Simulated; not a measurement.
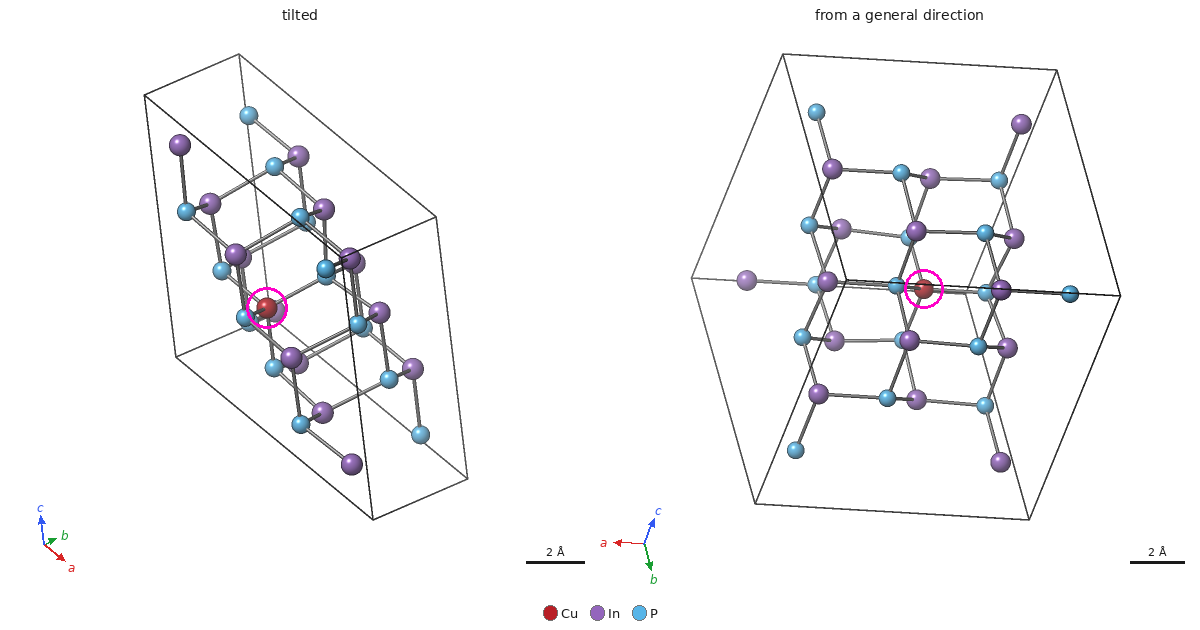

A ball-and-stick rendering, viewed slightly off an axis and from a general direction. The supercell is outlined; an atom on or near a face, edge or corner is repeated at each equivalent position. The host is InP, in a cell of 32 sites, and the cell carries a charge of -1. A ring marks the defect's site.

**Identify the point defect.**

Copper on an indium site (a substitutional impurity). It is bonded to four P in a tetrahedral arrangement at about 2.4 Å.

Setup: unnamed code, DFT PBE, scalar-relativistic, plane waves, PAW; an energy cutoff of 420 eV, k-grid 2×2×2, Gaussian smearing of 0.02 eV, collinear spins.

**Does the calculation give a net moment?**

Yes, a net moment of 1.0 μB per cell in this solution.

The atoms were relaxed in the host's cell with DFT PBE, scalar-relativistic, plane waves, PAW.

Time and hardware: the PBE relaxation behind this (32 atoms in its input) took 2.5 min of wall time on 4 threads of Arm Neoverse V1, with a peak memory of 3 GiB. The machine was shared with other jobs. The program was a development build.
